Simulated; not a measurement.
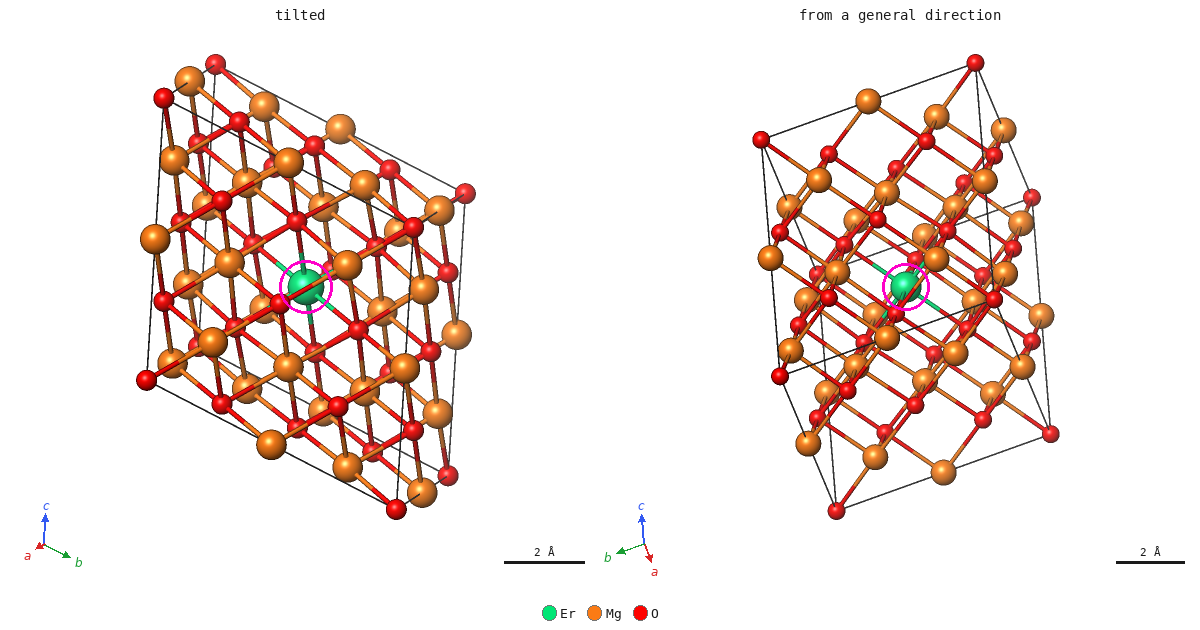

Shown here is a ball-and-stick view of the crystal, taken slightly off an axis and from a general direction. The lines enclose the supercell; boundary atoms appear with their images. The host is MgO, in a cell of 32 sites, and the cell is neutral. A ring marks the defect's site.

**Spot the defect.**

Erbium on a magnesium site (a substitutional impurity). It is bonded to six O in an octahedral arrangement at about 2.2 Å.

The atoms were relaxed in the host's cell with the program, DFT PBEsol, scalar-relativistic, plane waves, PAW.

Run time: the PBEsol relaxation behind this (32 atoms in its input) took 38 s on 8 threads of Arm Neoverse V2, with a peak memory of 1.2 GiB. The machine was shared, and the program was a development build.
